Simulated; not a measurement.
# A series of single points on Ag

System: Ag (Fm-3m, 1 atom in the cell).
Method: Kohn-Sham DFT of a periodic cell, HISS, built-in PAW, no spin polarisation.

The 5 runs differ only in the geometry, by an even scaling of the cell at fixed fractional positions. The structure derives from an entry of the Crystallography Open Database.

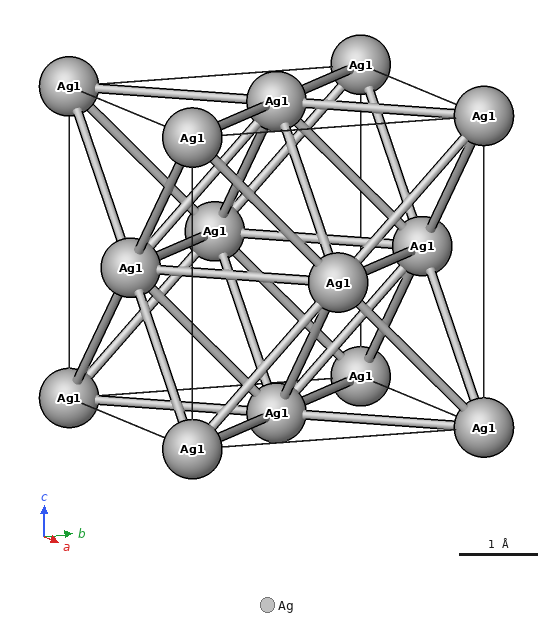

Figure 1. The structure of run 3 (ball-and-stick view of the cell 4 times as large as that of the calculation, set on its symmetry axes, seen slightly off an axis; atoms are numbered from 1 in the order of the input).

### Input of run 3
```yaml
crystal:
  lattice:
    - [0.0, 2.04275, 2.04275]
    - [2.04275, 0.0, 2.04275]
    - [2.04275, 2.04275, 0.0]
  atoms:
    - { symbol: Ag, position: [0.0, 0.0, 0.0] }
hamiltonian:
  xc: hiss
  pseudopotentials: { kind: paw }
kpoints:
  mp_grid: { grid: [6, 6, 6] }
scf:
  occupations: { method: fermi_dirac, width: 0.05 }
  exx: { singularity: none }
output:
  forces: true
  stress: true
  eigenvalues: true
```

Command:
```bash
dft run input.yaml --threads 2 --pin off --max-ram 5632MiB --backend cpu --events-out ev --progress --plain --runs-dir out
```

Lattice vectors (Å) and fractional positions of run 3:
```
   0.000000    2.042750    2.042750
   2.042750    0.000000    2.042750
   2.042750    2.042750    0.000000
Ag  0.000000  0.000000  0.000000
```

Run 2 differs from it as follows:
```diff
-    - [0.0, 2.04275, 2.04275]
-    - [2.04275, 0.0, 2.04275]
-    - [2.04275, 2.04275, 0.0]
+    - [0.0, 2.0290398554, 2.0290398554]
+    - [2.0290398554, 0.0, 2.0290398554]
+    - [2.0290398554, 2.0290398554, 0.0]
```

### Results, with one run withheld

| run | volume per atom (Å³) | free energy per atom, from the lowest run given (meV) | pressure (GPa) |
| --- | --- | --- | --- |
| 1 | 16.025 | 68.98 | 13.21 |
| 2 | 16.707 | ? | ? |
| 3 | 17.048 | 12.90 | 4.92 |
| 4 | 17.389 | 4.54 | 2.96 |
| 5 | 17.730 | 0.00 | 1.37 |

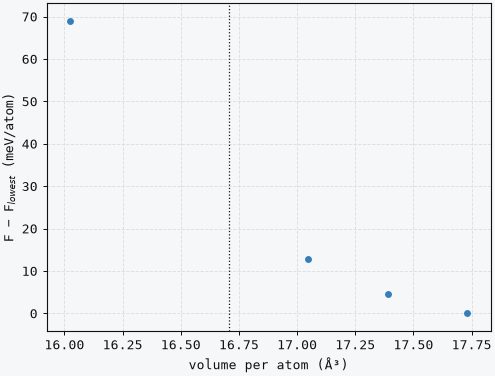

Figure 2. Free energy per atom of the runs given; the dotted line marks run 2.

Fit the runs given and predict run 2.

A quadratic polynomial in V^(−2/3) (the Birch–Murnaghan form), fitted to the 4 runs given, misses them by at most 0.15 meV per atom. With x = V^(−2/3) − 0.15109 Å⁻², it reads F = 13.663 + 5533.8 x + 5.3477e+05 x² (meV per atom). At run 2 it gives 26.30 meV per atom, and the run itself gives 25.84. The slope of the fit gives a pressure −dF/dV of 7.43 GPa there, and the run prints 7.30 GPa. The two needn't agree exactly: the fit is approximate, and the printed stress carries an error of its own. The fit has no minimum inside this range.

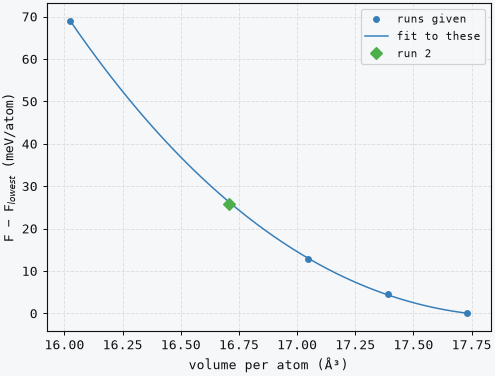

Figure 3. The fit and the withheld run.

### Output, shortened to warnings, some set-up lines, iterations and results (run 2)
```
Warning: output.stress: scf.convergence.dr2_threshold = 1e-7 eV (the SCF's general default) is looser than the 1e-10 eV advised for a printed stress (1e-10 eV for each atom of the cell: 1). What an SCF threshold leaves in a stress goes as its square root, and in the free energy as the threshold itself, and one threshold admits the most on a small cell: of the crystals measured, under no hybrid …
Warning: output.stress: scf.exx.energy_threshold = 1e-6 eV is looser than the 1e-8 eV advised for a stress under a hybrid functional (1e-8 eV for each atom of the cell: 1). Every SCF of the exchange loop can meet its threshold on dr2 while the loop round them stops early: no threshold on dr2 bounds what that leaves in the stress. Set scf.exx.energy_threshold to 1e-8 eV or tighter. The threshold …
Basis set: ecut = 420 eV, 331 PW (Γ), exchange–correlation on 40×40×40 points (8 copies of the dense FFT grid, shifted against one another)
Symmetry: 48 space group operations
k-points: 16 of 216
Initial density: superposition of atomic densities (neutral atoms: chi_scale 0, normalization atom), corrected by the library's trained network
[...]
SCF iter   1: F=—  HF=-7587.897505 eV  |F-HF|=—  |Δ(HF+E_count)|=         —  Δρ=3.67e-3  dr2=1.22e-3  ethr=1.77e-3  ⟨swp⟩=6.8  Hψ=929  notcnv=0
SCF iter   2: F=—  HF=-7587.897343 eV  |F-HF|=—  |Δ(HF+E_count)|=   1.62e-4  Δρ=1.45e-3  dr2=3.26e-4  ethr=6.42e-6  ⟨swp⟩=3.1  Hψ=571  notcnv=0  defer=1
SCF iter   3: F=—  HF=-7587.897276 eV  |F-HF|=—  |Δ(HF+E_count)|=   6.67e-5  Δρ=5.36e-4  dr2=1.56e-5  ethr=8.30e-8  ⟨swp⟩=2.0  Hψ=818  notcnv=0
SCF iter   4: F=—  HF=-7587.897294 eV  |F-HF|=—  |Δ(HF+E_count)|=   1.80e-5  Δρ=3.46e-5  dr2=7.50e-8  ethr=8.19e-8  ⟨swp⟩=2.0  Hψ=786  notcnv=0
SCF iter   5: F=—  HF=-7587.897295 eV  |F-HF|=—  |Δ(HF+E_count)|=   1.87e-7  Δρ=5.17e-6  dr2=2.26e-9  ethr=3.95e-10  ⟨swp⟩=3.0  Hψ=468  notcnv=0
[... 9 lines ...]
SCF iter   1: F=—  HF=-7589.659582 eV  |F-HF|=—  |Δ(HF+E_count)|=         —  Δρ=1.10e-4  dr2=1.96e-6  ethr=5.87e-7  ⟨swp⟩=3.4  Hψ=580  notcnv=0
SCF iter   2: F=—  HF=-7589.659582 eV  |F-HF|=—  |Δ(HF+E_count)|=   2.99e-7  Δρ=2.30e-5  dr2=4.17e-8  ethr=7.16e-9  ⟨swp⟩=3.0  Hψ=459  notcnv=0
SCF iter   3: F=—  HF=-7589.659582 eV  |F-HF|=—  |Δ(HF+E_count)|=   1.42e-7  Δρ=1.13e-5  dr2=1.42e-8  ethr=8.25e-11  ⟨swp⟩=3.1  Hψ=577  notcnv=0
SCF iter   4: F=-7589.659582 eV  HF=-7589.659582 eV  |F-HF|=1.31e-10  |Δ(HF+E_count)|=   4.54e-9  Δρ=1.26e-6  dr2=2.76e-10  ethr=6.23e-11  ⟨swp⟩=3.0  Hψ=456  notcnv=0
SCF 3 converged in 4 iterations: F = -7589.659582 eV  dr2 = 2.76e-10
  Residual-converged pass: ⟨swp⟩=2.1  Hψ=362  notcnv=0  max |occ|·‖R‖ = 2.4e-6 eV (tolerance 2.4e-6 eV)  dr2=2.76e-10  dr2_onsite=6.72e-11  max |Δocc| = 3.4e-14
hybrid outer 2: dexx = +2.282e-7 eV, tail = 1.30e-8 eV, Δε = 4.57e-3 eV (about 1.21e-4 eV left of the loop's levels)
hybrid SCF converged: 2 outer / 10 inner (+6 warm-up), last move |dexx| = 2.28e-7 eV, tail = 1.30e-8 eV
Stability not checked: this state was not tested for a lower state beside it, because the functional holds exact exchange (a hybrid, or Hartree-Fock), whose exchange loop this test does not read (fock_operator; see scf.lower_state_search)
Free energy (F): -7589.659582 eV
Frozen-core exchange: fock
Harris-Foulkes:  -7589.659582 eV  (|F-HF|=1.31e-10)
Internal energy: -7589.652080 eV  (E = F + TS)
E sigma→0 (E₀):  -7589.655831 eV
Entropy (-TS):   -0.007503 eV (-7.503 meV/atom)
Fermi energy:    17.342534 eV
--- Per-component energies (eV) ---
  E_band       = -286.388477
  E_kinetic    = 528.588612
  E_local      = -2170.672969  (includes V_loc(G=0)·N_el)
  E_nonlocal   = 82.110610
  E_hartree    = 994.743368
  E_xc         = -142.361942
  E_vxc        = -186.127391  (∫ρ·V_xc dr)
  E_exx        = -76.596229  (= α·E_x^exact, valence–valence)
  E_paw        = -3868.843361  (= ΣΔE_a)
  E_vpaw       = -376.582055  (= ΣTr[D̂ρ^β])
  E_aug_tail   = 0.000324  (compensation charges beyond the density's cutoff)
  E_ewald      = -2936.531799
  E_core_change = -0.088692  (= ΣΔE_core)
  E_smearing   = -0.007503  (= −TS)
  E_closure    = -0.000000  (closes the sum)
  Σ components = -7589.659582   (vs F -7589.659582, Δ=0.00e0)
--- Forces (eV/Å), atoms counted from 1 ---
  atom   1  Ag    -0.00000000    -0.00000000    -0.00000000
  max |Σ_I F_I| component: 6.98e-32 eV/Å
--- Stress (GPa, compression-positive) ---
        7.295478       0.000000       0.000000
        0.000000       7.295478       0.000000
        0.000000       0.000000       7.295478
  P = ⅓ Tr σ = 7.2955 GPa (72.955 kbar)
```

Warnings of the run: the exchange loop's threshold is looser than advised for the stress; the SCF threshold is looser than advised for the printed stress.

Timing: 5 timed runs behind this (HISS single point) took 7.7 to 8 s of wall time each (median 7.7 s), on 2 threads of Arm Neoverse V1. The hosts were shared with other jobs. The program was a development build.
